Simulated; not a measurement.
Here is a crystal structure:

```cif
data_structure
_symmetry_space_group_name_H-M 'P 1'
_symmetry_Int_Tables_number 1
_cell_length_a 3.9762
_cell_length_b 3.9762
_cell_length_c 3.9762
_cell_angle_alpha 90.000
_cell_angle_beta 90.000
_cell_angle_gamma 90.000
_cell_volume 62.86
loop_
_atom_site_label
_atom_site_type_symbol
_atom_site_fract_x
_atom_site_fract_y
_atom_site_fract_z
_atom_site_occupancy
Re1 Re 0.00000 0.00000 0.00000 1
Re2 Re 0.00000 0.50000 0.50000 1
Re3 Re 0.50000 0.00000 0.50000 1
Re4 Re 0.50000 0.50000 0.00000 1
```

Q: Say what kind of structure these coordinates give.

A: The element is rhenium. The structure has Fm-3m (No. 225) symmetry and a face-centred cubic lattice. In terms of structure types, this is face-centred cubic (Cu type). The cell holds four atoms. The neighbours of Re are twelve Re in a cuboctahedral arrangement at 2.81 Å. The bonds build a three-dimensional framework.

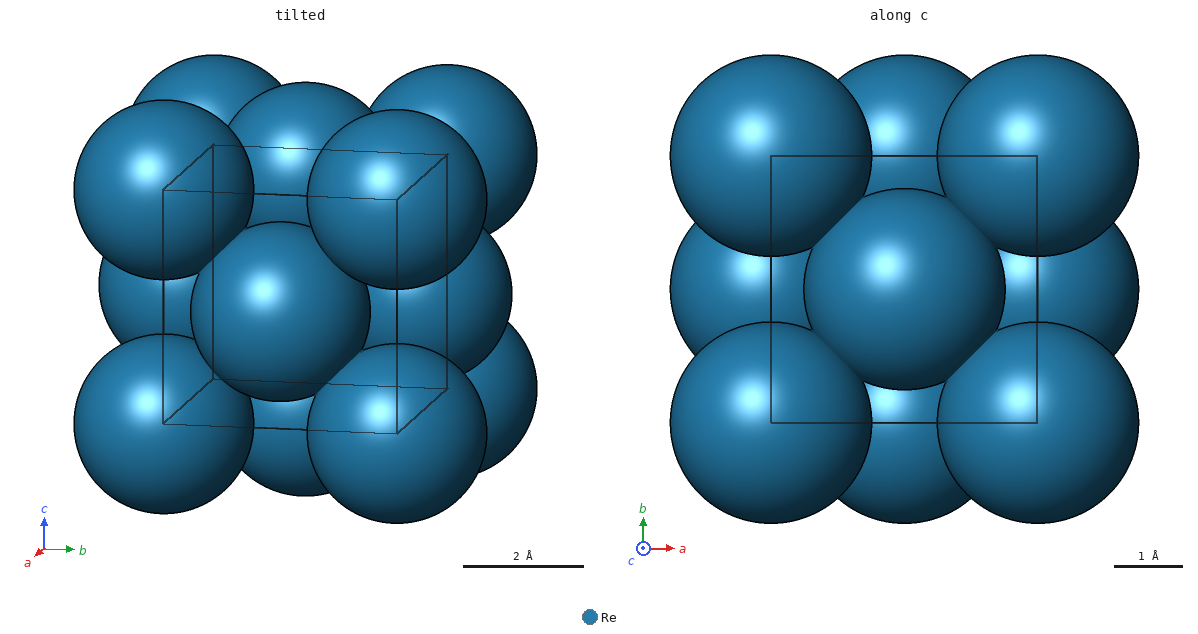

Space-filling drawing of the structure, looking slightly off an axis and along the c axis. The wireframe shows the conventional unit cell.

The cell started as a structure as deposited in the Crystallography Open Database. The cell was then strained or its atoms displaced on purpose. The program was used for an electronic-structure calculation on it.

At this level of theory the cell isn't at rest (stretched, at -15 GPa), so its distances can differ from those at equilibrium, the more so the softer the solid.

The run behind this took 13 s on one thread of Arm Neoverse V2, with a peak memory of 0.32 GiB. Launch command: `dft run input.yaml --threads 1 --pin off --max-ram 3072MiB --backend cpu --events-out ev --progress --plain --runs-dir out`. The host was shared, so the time is rough. The program was a development build.
